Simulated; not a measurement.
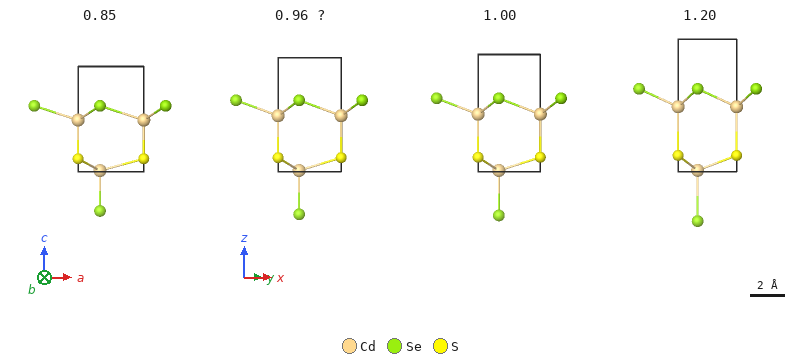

Energy scan for solid Cd$_{2}$SeS (P3m1), in which the ratio of the cell's length along z to its lengths across, counted as 1 for the reference, is changed at fixed volume (a c/a path), with the atoms kept at their fractional coordinates. x, y and z are the Cartesian axes of the input. The picture is a ball-and-stick view of the cell of the calculation, repeated 1 × 2 × 1 with one cell outlined, seen along the b axis.

Theory: DFT PBE, scalar-relativistic, plane waves, PAW. Settings: plane-wave cutoff 420 eV; k-point mesh 9 × 9 × 4; occupations gaussian; smearing width 0.05 eV; no spin polarisation. Energies (free energies at the smearing named) are counted from the cell as listed in its source, which wasn't relaxed.

```csv
axial ratio over its reference value,energy change (meV/atom)
0.85,149.2
0.92,36.0
0.96,?
1.00,0.0
1.10,37.9
1.20,127.4
```

One row is withheld. What is its energy?

Answer. A straight line between the two neighbours gives 18.0 meV/atom. A cubic through the four nearest rows (0.85, 0.92, 1.00, 1.10) gives, with Lagrange weights, (−0.0853)(149.2) + (0.6111)(36.0) + (0.5133)(0.0) + (−0.0391)(37.9) = 7.8 meV/atom. The calculation gives 8.3 meV/atom, so the cubic is 0.5 meV/atom too low and the straight line 9.7 meV/atom too high, as the curve bends upwards here.

The whole profile:

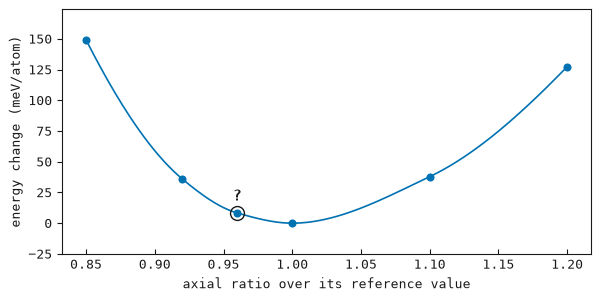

Cost: 6 of the runs behind this (PBE single point; inputs of 4 atoms) needed 11 to 14 s of wall time each (median 13 s), on one thread (processor not recorded). The program was a development build.
